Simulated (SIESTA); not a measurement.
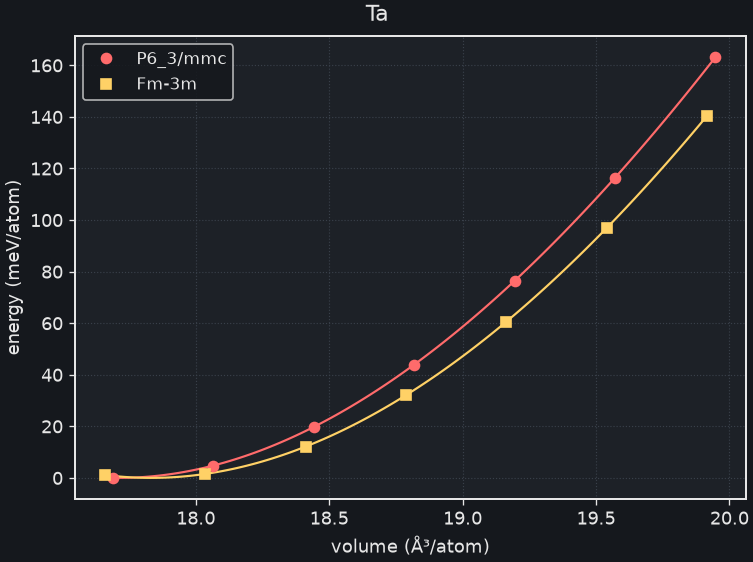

Calculation (SIESTA 5.4.2): DFT in numerical atomic orbitals with pseudopotentials, no spin polarisation; energies at scaled volumes of the given cell, shape and fractions fixed, counted from the fit's minimum, third-order Birch-Murnaghan fit. Level: LDA.

```csv
setting,value
occupations,Fermi–Dirac
smearing width,0.05 eV
potentials,"PseudoDojo 0.4 standard, converted to PSML, two zetas on semicore shells"
```

Energy against volume, with one curve for each structure, for Ta. Each energy curve has its own zero, so the curves don't rank the structures.

Settings that differ: P6_3/mmc: k mesh 11×11×5; Fm-3m: k mesh 11×11×11.

The fitted equilibrium volumes, smallest first, are P6_3/mmc 17.713, Fm-3m 17.832 Å³/atom. The fitted bulk moduli, smallest first, are Fm-3m 216.0, P6_3/mmc 225.2 GPa.

Caveats: the fit and the printed pressures may not fully agree, or the minimum may lie near the end of the range (P6_3/mmc); mulliken charges mean little with such far-reaching orbitals; short basis over semicore shells; the atomic fractions, and in a volume scan the shape, are frozen while scaling, which makes layered, chain and framework solids too stiff.

Run times: of two timed runs behind this (LDA equation of state), the shorter took 5.8 min of wall time and the longer 7.4 min, on one thread of AMD EPYC 7R43 (Zen 3) or Arm Neoverse V1. The hosts were shared, so the times are rough.
